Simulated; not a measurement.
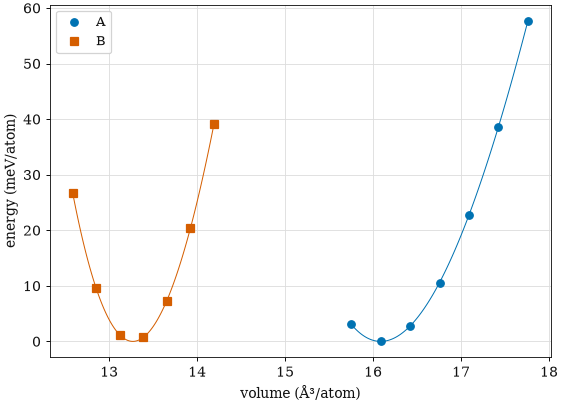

The figure compares two calculations of the energy against volume, each curve from its own zero. The first is for AlAu, space group Pm-3m (No. 221).

The cell holds 2 atoms.

How it was computed, with an electronic-structure code: all-electron LAPW DFT, no spin polarisation; energies at scaled volumes of the given cell, shape and fractions fixed, counted from the fit's minimum, third-order Birch-Murnaghan fit. Level: r2SCAN.

| setting | value |
| --- | --- |
| k mesh | 8×8×8 |
| occupations | Fermi–Dirac |
| smearing width | 0.05 eV |
| potentials | all electron LAPW, scalar relativistic |
| program settings | basis error eV/atom 0.001 |

In the second, Au is replaced by Ru on all its sites, which gives AlRu in the same structure.

Q: Which of A and B is the second calculation, and what did the change do?

A: B. The equilibrium volume falls from 16.09 to 13.27 Å³/atom (−18 %) and the bulk modulus rises from 134 to 221 GPa (+65 %).

For AlAu, limits of the calculation: spin-orbit coupling left out, heavy elements.

V0 and the bulk modulus come from third-order Birch–Murnaghan fits.

Of two timed runs behind this (r2SCAN equation of state; inputs of 2 atoms), the shorter needed 2.2 min of wall time and the longer 7.1 min, on one thread of Intel Xeon at 2.5 GHz (Skylake/Cascade Lake). The hosts were shared, so the times are rough. The program was a development build.
